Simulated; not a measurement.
# SnSeS: one change and its effect

System: SnSeS (3 atoms in the cell).
Method of run 1: DFT PBEsol, scalar-relativistic, plane waves, PAW, no spin polarisation.

The structure derives from a Materials Project entry. Text and figures count atoms from 1; the logs count them from 0 in places.

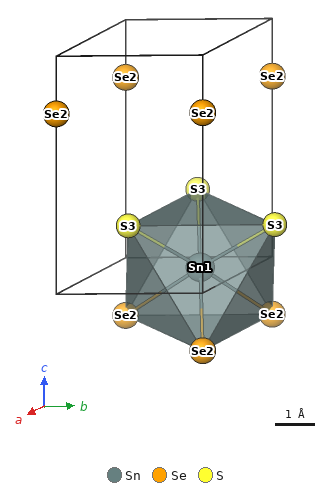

The structure as given in the input (polyhedral view of the cell of the calculation, seen at an oblique angle; polyhedra are completed across the faces of the cell; atoms are numbered from 1 in the order of the input).

### Input, run 1
```yaml
crystal:
  lattice:
    - [3.76020271, 0.0, 0.0]
    - [-1.880101355, 3.2564310702, 0.0]
    - [0.0, 0.0, 6.36402501]
  atoms:
    - { symbol: Sn, position: [0.3333333333, 0.6666666667, 0.00764606] }
    - { symbol: Se, position: [0.0, 0.0, 0.7577104] }
    - { symbol: S, position: [0.6666666667, 0.3333333333, 0.23464454] }
basis:
  ecutwfc: 420
kpoints:
  mp_grid: { grid: [9, 9, 4] }
hamiltonian:
  xc: pbesol
scf:
  occupations: { method: gaussian, width: 0.05 }
output:
  forces: true
  stress: true
  eigenvalues: true
```

Hardware: 1 thread of an Arm (aarch64) CPU, shared host.

### Output, shortened to warnings, some set-up lines, iterations and results (run 1)
```
Basis set: ecut = 420 eV, 1533 PW (Γ), exchange–correlation on 54×54×90 points (8 copies of the dense FFT grid, shifted against one another)
Symmetry: 6 space group operations
k-points: 43 of 324 (time reversal used)
Initial density: superposition of atomic densities (neutral atoms: chi_scale 0, normalization atom), corrected by the library's trained network
[...]
SCF iter   1: F=—  HF=-12259.985146 eV  |F-HF|=—  |Δ(HF+E_count)|=         —  Δρ=3.86e-3  dr2=2.18e-2  ethr=1.77e-3  ⟨swp⟩=6.1  Hψ=4665  notcnv=0
SCF iter   2: F=—  HF=-12259.978178 eV  |F-HF|=—  |Δ(HF+E_count)|=   6.97e-3  Δρ=1.29e-3  dr2=1.32e-3  ethr=6.06e-5  ⟨swp⟩=2.2  Hψ=1572  notcnv=0
SCF iter   3: F=—  HF=-12259.977949 eV  |F-HF|=—  |Δ(HF+E_count)|=   2.29e-4  Δρ=5.09e-4  dr2=2.10e-4  ethr=3.67e-6  ⟨swp⟩=2.0  Hψ=1505  notcnv=0
SCF iter   4: F=—  HF=-12259.977993 eV  |F-HF|=—  |Δ(HF+E_count)|=   4.35e-5  Δρ=2.06e-4  dr2=3.31e-5  ethr=5.84e-7  ⟨swp⟩=2.0  Hψ=1680  notcnv=0
SCF iter   5: F=—  HF=-12259.977985 eV  |F-HF|=—  |Δ(HF+E_count)|=   7.55e-6  Δρ=5.05e-5  dr2=2.89e-6  ethr=9.20e-8  ⟨swp⟩=2.2  Hψ=1380  notcnv=0
SCF iter   6: F=—  HF=-12259.977987 eV  |F-HF|=—  |Δ(HF+E_count)|=   2.19e-6  Δρ=1.84e-5  dr2=3.25e-7  ethr=8.03e-9  ⟨swp⟩=2.0  Hψ=1720  notcnv=0
SCF iter   7: F=-12259.977988 eV  HF=-12259.977988 eV  |F-HF|=7.48e-8  |Δ(HF+E_count)|=   7.77e-7  Δρ=6.07e-6  dr2=5.08e-8  ethr=2.78e-10  ⟨swp⟩=6.0  Hψ=3997  notcnv=0
SCF 1 converged in 7 iterations: F = -12259.977988 eV  dr2 = 5.08e-8
SCF converged after 7 iterations
Free energy (F): -12259.977988 eV
Harris-Foulkes:  -12259.977988 eV  (|F-HF|=7.48e-8)
Internal energy: -12259.977988 eV  (E = F + TS)
E sigma→0 (E₀):  -12259.977988 eV
Fermi energy:    6.817100 eV
--- Per-component energies (eV) ---
  E_band       = -528.415335
  E_kinetic    = 412.101088
  E_local      = -4409.014652  (includes V_loc(G=0)·N_el)
  E_nonlocal   = -592.829571
  E_hartree    = 2245.737583
  E_xc         = -576.618788
  E_vxc        = -280.092042  (∫ρ·V_xc dr)
  E_paw        = -6522.365385  (= ΣΔE_a)
  E_vpaw       = -150.061627  (= ΣTr[D̂ρ^β])
  E_aug_tail   = -0.000605  (compensation charges beyond the density's cutoff)
  E_ewald      = -2818.342898
  E_core_change = 1.355240  (= ΣΔE_core)
  E_smearing   = -0.000000  (= −TS)
  E_closure    = -0.000000  (closes the sum)
  Σ components = -12259.977988   (vs F -12259.977988, Δ=0.00e0)
--- Forces (eV/Å), atoms counted from 1 ---
  atom   1  Sn     0.00000000    -0.00000000    -0.00596712
  atom   2  Se     0.00000000    -0.00000000    -0.04511447
  atom   3  S      0.00000000     0.00000000     0.05111748
  max |Σ_I F_I| component: 3.59e-5 eV/Å
--- Stress (GPa, compression-positive) ---
       -1.016169      -0.000000      -0.000000
        0.000000      -1.016169       0.000000
       -0.000000       0.000000      -0.130850
  P = ⅓ Tr σ = -0.7211 GPa (-7.211 kbar)
```

Run 2 used a changed input.

### The two runs side by side

| quantity | run 1 | run 2 |
| --- | --- | --- |
| outcome | converged | converged |
| free energy per atom (eV) | −4086.6593 | −4086.6594 |
| gap on the mesh (eV) | 0.96 | 0.91 |
| pressure (GPa) | −0.72 | −0.72 |
| largest force (eV/Å) | 0.051 | 0.051 |
| SCF iterations | 7 | 7 |
| irreducible k-points | 43 | 62 |
| plane waves at Γ | 1533 | 1533 |
| wall time (shared host) | 9.4 s | 12 s |

Which change of the input explains these differences?

The change (lines with − go, lines with + come):
```diff
-  mp_grid: { grid: [9, 9, 4] }
+  mp_grid: { grid: [9, 9, 6] }
```

The free energy of run 2 is 0.03 meV per atom lower, which measures how much it depends on this numerical setting. The gap on the mesh goes from 0.96 to 0.91 eV. The number of SCF iterations is the same. The irreducible k-points go from 43 to 62.

### Output, shortened to warnings, some set-up lines, iterations and results (run 2)
```
Basis set: ecut = 420 eV, 1533 PW (Γ), exchange–correlation on 54×54×90 points (8 copies of the dense FFT grid, shifted against one another)
Symmetry: 6 space group operations
k-points: 62 of 486 (time reversal used)
Initial density: superposition of atomic densities (neutral atoms: chi_scale 0, normalization atom), corrected by the library's trained network
[...]
SCF iter   1: F=—  HF=-12259.985199 eV  |F-HF|=—  |Δ(HF+E_count)|=         —  Δρ=3.86e-3  dr2=2.18e-2  ethr=1.77e-3  ⟨swp⟩=6.1  Hψ=6739  notcnv=0
SCF iter   2: F=—  HF=-12259.978265 eV  |F-HF|=—  |Δ(HF+E_count)|=   6.93e-3  Δρ=1.30e-3  dr2=1.33e-3  ethr=6.06e-5  ⟨swp⟩=2.2  Hψ=2278  notcnv=0
SCF iter   3: F=—  HF=-12259.978035 eV  |F-HF|=—  |Δ(HF+E_count)|=   2.30e-4  Δρ=5.09e-4  dr2=2.11e-4  ethr=3.69e-6  ⟨swp⟩=2.0  Hψ=2170  notcnv=0
SCF iter   4: F=—  HF=-12259.978079 eV  |F-HF|=—  |Δ(HF+E_count)|=   4.35e-5  Δρ=2.06e-4  dr2=3.32e-5  ethr=5.86e-7  ⟨swp⟩=2.0  Hψ=2417  notcnv=0
SCF iter   5: F=—  HF=-12259.978070 eV  |F-HF|=—  |Δ(HF+E_count)|=   8.27e-6  Δρ=5.06e-5  dr2=2.91e-6  ethr=9.22e-8  ⟨swp⟩=2.2  Hψ=2000  notcnv=0
SCF iter   6: F=—  HF=-12259.978072 eV  |F-HF|=—  |Δ(HF+E_count)|=   2.23e-6  Δρ=1.84e-5  dr2=3.26e-7  ethr=8.08e-9  ⟨swp⟩=2.0  Hψ=2480  notcnv=0
SCF iter   7: F=-12259.978073 eV  HF=-12259.978073 eV  |F-HF|=7.61e-8  |Δ(HF+E_count)|=   7.76e-7  Δρ=6.11e-6  dr2=5.11e-8  ethr=2.78e-10  ⟨swp⟩=6.0  Hψ=5736  notcnv=0
SCF 1 converged in 7 iterations: F = -12259.978073 eV  dr2 = 5.11e-8
SCF converged after 7 iterations
Free energy (F): -12259.978073 eV
Harris-Foulkes:  -12259.978073 eV  (|F-HF|=7.61e-8)
Internal energy: -12259.978073 eV  (E = F + TS)
E sigma→0 (E₀):  -12259.978073 eV
Fermi energy:    6.796333 eV
--- Per-component energies (eV) ---
  E_band       = -528.415500
  E_kinetic    = 412.100439
  E_local      = -4409.014212  (includes V_loc(G=0)·N_el)
  E_nonlocal   = -592.829440
  E_hartree    = 2245.737084
  E_xc         = -576.618856
  E_vxc        = -280.092079  (∫ρ·V_xc dr)
  E_paw        = -6522.364825  (= ΣΔE_a)
  E_vpaw       = -150.060688  (= ΣTr[D̂ρ^β])
  E_aug_tail   = -0.000605  (compensation charges beyond the density's cutoff)
  E_ewald      = -2818.342898
  E_core_change = 1.355240  (= ΣΔE_core)
  E_smearing   = -0.000000  (= −TS)
  E_closure    = 0.000000  (closes the sum)
  Σ components = -12259.978073   (vs F -12259.978073, Δ=0.00e0)
--- Forces (eV/Å), atoms counted from 1 ---
  atom   1  Sn     0.00000000    -0.00000000    -0.00593863
  atom   2  Se     0.00000000    -0.00000000    -0.04497709
  atom   3  S      0.00000000     0.00000000     0.05095149
  max |Σ_I F_I| component: 3.58e-5 eV/Å
--- Stress (GPa, compression-positive) ---
       -1.013828       0.000000       0.000000
        0.000000      -1.013828       0.000000
       -0.000000       0.000000      -0.133523
  P = ⅓ Tr σ = -0.7204 GPa (-7.204 kbar)
```
